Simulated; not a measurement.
## Run report: Ga₂O₃, geometry relaxation (part 3 of 3)

Continued. System: Ga₂O₃ (10 atoms in the cell). Method: DFT PBE, scalar-relativistic, plane waves, PAW, no spin polarisation; cutoff 420 eV, 10×10×6 k-mesh, Gaussian smearing of 0.02 eV. The structure derives from a Materials Project entry.

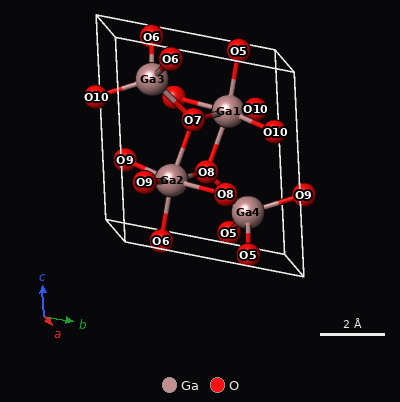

**Figure 1.** The geometry at step 5 of the log (ball-and-stick view of the reduced cell, seen slightly off an axis; bonded neighbours outside the cell are drawn too; atoms are numbered from 1 in the order of the input).

**Trajectory as extended XYZ (Å, eV, eV/Å), 9 frames, from step=1 to step=9**
```
10
Lattice="6.1402 -1.5238 0.0000 6.1402 1.5238 0.0000 -1.3841 0.0000 5.6503" Properties=species:S:1:pos:R:3:forces:R:3 step=1 energy=-18540.04080 pressure_GPa=6.74
Ga    3.2411    0.0000    3.8720    0.0282   0.0000   0.0480
Ga    7.6552    0.0000    1.7783   -0.0282   0.0000  -0.0480
Ga   10.8854    0.0000    1.1595    0.0205   0.0000  -0.0197
Ga    0.0110    0.0000    4.4908   -0.0205   0.0000   0.0197
O     5.1547    0.0000    4.2001   -0.0046   0.0000  -0.0225
O     5.7416    0.0000    1.4502    0.0046   0.0000   0.0225
O     9.5468    0.0000    2.4679    0.0118   0.0000   0.0163
O     1.3495    0.0000    3.1824   -0.0118   0.0000  -0.0163
O     1.8691    0.0000    0.6168    0.1520   0.0000   0.0145
O     9.0272    0.0000    5.0336   -0.1520   0.0000  -0.0145
10
Lattice="6.1856 -1.5338 0.0007 6.1856 1.5338 0.0007 -1.3938 0.0000 5.6904" Properties=species:S:1:pos:R:3:forces:R:3 step=2 energy=-18540.09213 pressure_GPa=2.63
Ga    3.2719    0.0000    3.8997   -0.0065   0.0000   0.0300
Ga    7.7055    0.0000    1.7920    0.0065   0.0000  -0.0300
Ga   10.9658    0.0000    1.1673    0.0324   0.0000  -0.0014
Ga    0.0117    0.0000    4.5245   -0.0324   0.0000   0.0014
O     5.1989    0.0000    4.2322    0.0106   0.0000  -0.0310
O     5.7786    0.0000    1.4595   -0.0106   0.0000   0.0310
O     9.6148    0.0000    2.4807    0.0106   0.0000   0.0226
O     1.3627    0.0000    3.2110   -0.0106   0.0000  -0.0226
O     1.8706    0.0000    0.6228    0.0898   0.0000   0.0387
O     9.1068    0.0000    5.0689   -0.0898   0.0000  -0.0387
10
Lattice="6.2160 -1.5418 0.0014 6.2160 1.5418 0.0014 -1.3999 0.0000 5.7060" Properties=species:S:1:pos:R:3:forces:R:3 step=3 energy=-18540.09796 pressure_GPa=0.14
Ga    3.2888    0.0000    3.9123   -0.0178   0.0000   0.0133
Ga    7.7433    0.0000    1.7966    0.0178   0.0000  -0.0133
Ga   11.0234    0.0000    1.1727    0.0233   0.0000   0.0031
Ga    0.0087    0.0000    4.5362   -0.0233   0.0000  -0.0031
O     5.2268    0.0000    4.2413    0.0183   0.0000   0.0111
O     5.8053    0.0000    1.4676   -0.0183   0.0000  -0.0111
O     9.6628    0.0000    2.4880   -0.0058   0.0000   0.0060
O     1.3693    0.0000    3.2209    0.0058   0.0000  -0.0060
O     1.8790    0.0000    0.6256    0.0126   0.0000   0.0077
O     9.1531    0.0000    5.0833   -0.0126   0.0000  -0.0077
10
Lattice="6.2175 -1.5413 0.0052 6.2175 1.5413 0.0052 -1.3968 0.0000 5.7093" Properties=species:S:1:pos:R:3:forces:R:3 step=4 energy=-18540.09783 pressure_GPa=-0.02
Ga    3.2902    0.0000    3.9187   -0.0160   0.0000   0.0011
Ga    7.7481    0.0000    1.8009    0.0160   0.0000  -0.0011
Ga   11.0278    0.0000    1.1797    0.0107   0.0000   0.0076
Ga    0.0105    0.0000    4.5399   -0.0107   0.0000  -0.0076
O     5.2294    0.0000    4.2501    0.0119   0.0000  -0.0001
O     5.8089    0.0000    1.4695   -0.0119   0.0000   0.0001
O     9.6669    0.0000    2.4964    0.0002   0.0000   0.0034
O     1.3713    0.0000    3.2233   -0.0002   0.0000  -0.0034
O     1.8826    0.0000    0.6256    0.0032   0.0000   0.0135
O     9.1556    0.0000    5.0940   -0.0032   0.0000  -0.0135
10
Lattice="6.2208 -1.5412 0.0059 6.2208 1.5412 0.0059 -1.3969 0.0000 5.7063" Properties=species:S:1:pos:R:3:forces:R:3 step=5 energy=-18540.09794 pressure_GPa=0.00
Ga    3.2895    0.0000    3.9181    0.0091   0.0000   0.0001
Ga    7.7552    0.0000    1.8000   -0.0091   0.0000  -0.0001
Ga   11.0356    0.0000    1.1817    0.0052   0.0000   0.0036
Ga    0.0091    0.0000    4.5363   -0.0052   0.0000  -0.0036
O     5.2315    0.0000    4.2480   -0.0015   0.0000   0.0005
O     5.8132    0.0000    1.4700    0.0015   0.0000  -0.0005
O     9.6724    0.0000    2.4962    0.0000   0.0000   0.0025
O     1.3724    0.0000    3.2218    0.0000   0.0000  -0.0025
O     1.8841    0.0000    0.6249    0.0016   0.0000   0.0013
O     9.1606    0.0000    5.0931   -0.0016   0.0000  -0.0013
10
Lattice="6.2212 -1.5410 0.0060 6.2212 1.5410 0.0060 -1.3969 0.0000 5.7063" Properties=species:S:1:pos:R:3:forces:R:3 step=6 energy=-18540.09795 pressure_GPa=0.00
Ga    3.2906    0.0000    3.9178   -0.0011   0.0000   0.0012
Ga    7.7549    0.0000    1.8004    0.0011   0.0000  -0.0012
Ga   11.0363    0.0000    1.1819   -0.0016   0.0000  -0.0009
Ga    0.0092    0.0000    4.5364    0.0016   0.0000   0.0009
O     5.2320    0.0000    4.2483   -0.0004   0.0000  -0.0005
O     5.8135    0.0000    1.4700    0.0004   0.0000   0.0005
O     9.6732    0.0000    2.4967    0.0003   0.0000  -0.0007
O     1.3723    0.0000    3.2216   -0.0003   0.0000   0.0007
O     1.8843    0.0000    0.6251   -0.0006   0.0000  -0.0006
O     9.1612    0.0000    5.0932    0.0006   0.0000   0.0006
10
Lattice="6.2212 -1.5410 0.0060 6.2212 1.5410 0.0060 -1.3969 0.0000 5.7063" Properties=species:S:1:pos:R:3:forces:R:3 step=7 energy=-18540.11886 pressure_GPa=0.30
Ga    3.2906    0.0000    3.9178   -0.0014   0.0000  -0.0002
Ga    7.7549    0.0000    1.8004    0.0014   0.0000   0.0002
Ga   11.0363    0.0000    1.1819   -0.0018   0.0000  -0.0013
Ga    0.0092    0.0000    4.5364    0.0018   0.0000   0.0013
O     5.2320    0.0000    4.2483   -0.0009   0.0000  -0.0007
O     5.8135    0.0000    1.4700    0.0009   0.0000   0.0007
O     9.6732    0.0000    2.4967   -0.0014   0.0000   0.0007
O     1.3723    0.0000    3.2216    0.0014   0.0000  -0.0007
O     1.8843    0.0000    0.6251   -0.0002   0.0000  -0.0003
O     9.1612    0.0000    5.0932    0.0002   0.0000   0.0003
10
Lattice="6.2271 -1.5416 0.0062 6.2271 1.5416 0.0062 -1.3980 0.0000 5.7089" Properties=species:S:1:pos:R:3:forces:R:3 step=8 energy=-18540.11813 pressure_GPa=0.01
Ga    3.2943    0.0000    3.9196    0.0008   0.0000   0.0011
Ga    7.7619    0.0000    1.8018   -0.0008   0.0000  -0.0011
Ga   11.0473    0.0000    1.1832    0.0015   0.0000   0.0001
Ga    0.0089    0.0000    4.5382   -0.0015   0.0000  -0.0001
O     5.2375    0.0000    4.2498    0.0008   0.0000   0.0001
O     5.8187    0.0000    1.4716   -0.0008   0.0000  -0.0001
O     9.6819    0.0000    2.4975   -0.0004   0.0000  -0.0006
O     1.3743    0.0000    3.2239    0.0004   0.0000   0.0006
O     1.8837    0.0000    0.6255    0.0002   0.0000   0.0000
O     9.1725    0.0000    5.0959   -0.0002   0.0000   0.0000
10
Lattice="6.2271 -1.5416 0.0062 6.2271 1.5416 0.0062 -1.3980 0.0000 5.7089" Properties=species:S:1:pos:R:3:forces:R:3 step=9 energy=-18540.11913 pressure_GPa=0.02
Ga    3.2943    0.0000    3.9196    0.0008   0.0000   0.0010
Ga    7.7619    0.0000    1.8018   -0.0008   0.0000  -0.0010
Ga   11.0473    0.0000    1.1832    0.0016   0.0000   0.0002
Ga    0.0089    0.0000    4.5382   -0.0016   0.0000  -0.0002
O     5.2375    0.0000    4.2498    0.0008   0.0000   0.0001
O     5.8187    0.0000    1.4716   -0.0008   0.0000  -0.0001
O     9.6819    0.0000    2.4975   -0.0004   0.0000  -0.0005
O     1.3743    0.0000    3.2239    0.0004   0.0000   0.0005
O     1.8837    0.0000    0.6255    0.0003   0.0000   0.0001
O     9.1725    0.0000    5.0959   -0.0003   0.0000  -0.0001
```

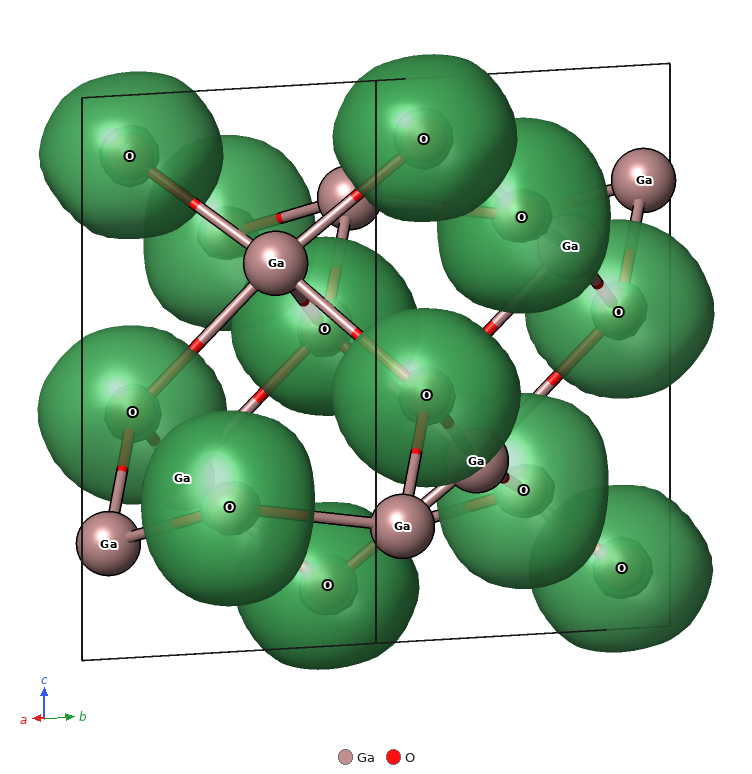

**Figure 2.** Isosurface of the electron localisation function at 0.6 (green), seen along [110]. Only the valence region is drawn (cores and ρ < 0.01 e/Å³ removed). Sticks mark near contacts. The outline is the cell set on symmetry axes. Values along some short contacts: Ga–O (1.86 Å): the ELF is about 0.40 at the midpoint. Ga–O (1.97 Å): the ELF is about 0.35 at the midpoint. In a PAW calculation such maps are meaningful between the atoms, not at the nuclei.

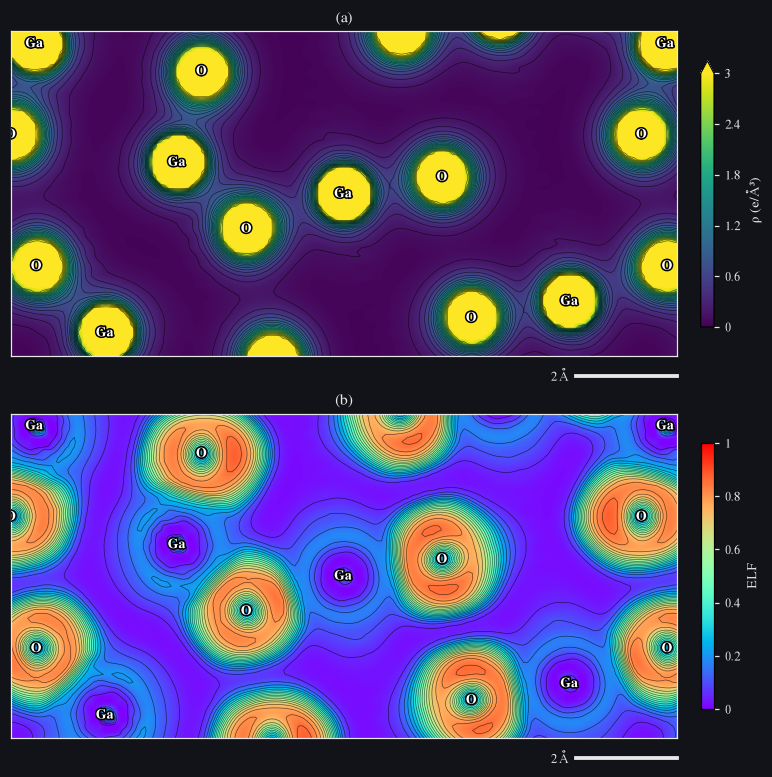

**Figure 3.** (a) valence pseudo-density; (b) ELF on the (010) plane of the conventional cell. Atoms in the plane: Ga and O. Ga–O (1.86 Å): the density is about 0.81 e/Å³ at the midpoint; the ELF is about 0.40 at the midpoint. Ga–O (1.97 Å): ρ at the midpoint is about 0.62 e/Å³; the ELF is about 0.30 at the midpoint. Ga–O (2.04 Å): the density is about 0.54 e/Å³ at the midpoint; the ELF is about 0.30 at the midpoint. Away from the nuclei the density in this plane falls to 0.02 e/Å³ at its lowest.

This output came from the following input.

**Input file**
```yaml
crystal:
  lattice:
    - [6.14023671, -1.52378368, 0.0]
    - [6.14023671, 1.52378368, 0.0]
    - [-1.38413089, 0.0, 5.65034886]
  atoms:
    - { symbol: Ga, position: [0.3411617, 0.3411617, 0.68526966] }
    - { symbol: Ga, position: [0.6588383, 0.6588383, 0.31473034] }
    - { symbol: Ga, position: [0.9095256, 0.9095256, 0.205214] }
    - { symbol: Ga, position: [0.0904744, 0.0904744, 0.794786] }
    - { symbol: O, position: [0.50353087, 0.50353087, 0.74333591] }
    - { symbol: O, position: [0.49646913, 0.49646913, 0.25666409] }
    - { symbol: O, position: [0.82662894, 0.82662894, 0.43676984] }
    - { symbol: O, position: [0.17337106, 0.17337106, 0.56323016] }
    - { symbol: O, position: [0.16450498, 0.16450498, 0.10915408] }
    - { symbol: O, position: [0.83549502, 0.83549502, 0.89084592] }
basis:
  ecutwfc: 420
kpoints:
  mp_grid: { grid: [10, 10, 6] }
hamiltonian:
  xc: pbe
scf:
  occupations: { method: gaussian, width: 0.02 }
output:
  forces: true
  stress: true
  eigenvalues: true
  write_density: true
  write_potential: true
  elf: true
  volumetric_format: npy
relax:
  adjacent_minimum: "off"
  f_tol: 0.005
  max_steps: 80
  cell: { stress_tol: 0.05 }
```

Launch command:
```bash
dft run input.yaml --threads 8 --pin off --max-ram 20480MiB --backend cpu --events-out ev --progress --plain --runs-dir out
```

**Key numbers**

```json
{"quantity": "outcome", "value": "converged"}
{"quantity": "space group (tolerance 0.01 Å)", "value": "C2/m (12)"}
{"quantity": "electrons treated", "value": "88"}
{"quantity": "free energy", "value": "−18540.1191 eV"}
{"quantity": "Fermi energy", "value": "8.565 eV"}
{"quantity": "gap on the k-point mesh", "value": "2.01 eV"}
{"quantity": "pressure", "value": "0.02 GPa"}
{"quantity": "final volume", "value": "109.64 Å³"}
{"quantity": "largest force (length of the vector) at the end", "value": "0.002 eV/Å"}
{"quantity": "final cell", "value": "a = 6.415 Å, b = 6.415 Å, c = 5.878 Å, α = 103.29°, β = 103.29°, γ = 27.81°"}
{"quantity": "hardware", "value": "8 threads of Arm Neoverse N1, 98 GiB of memory available, shared host"}
{"quantity": "wall time", "value": "2.5 min (CPU time 20 min)"}
{"quantity": "peak memory", "value": "1.1 GiB"}
```
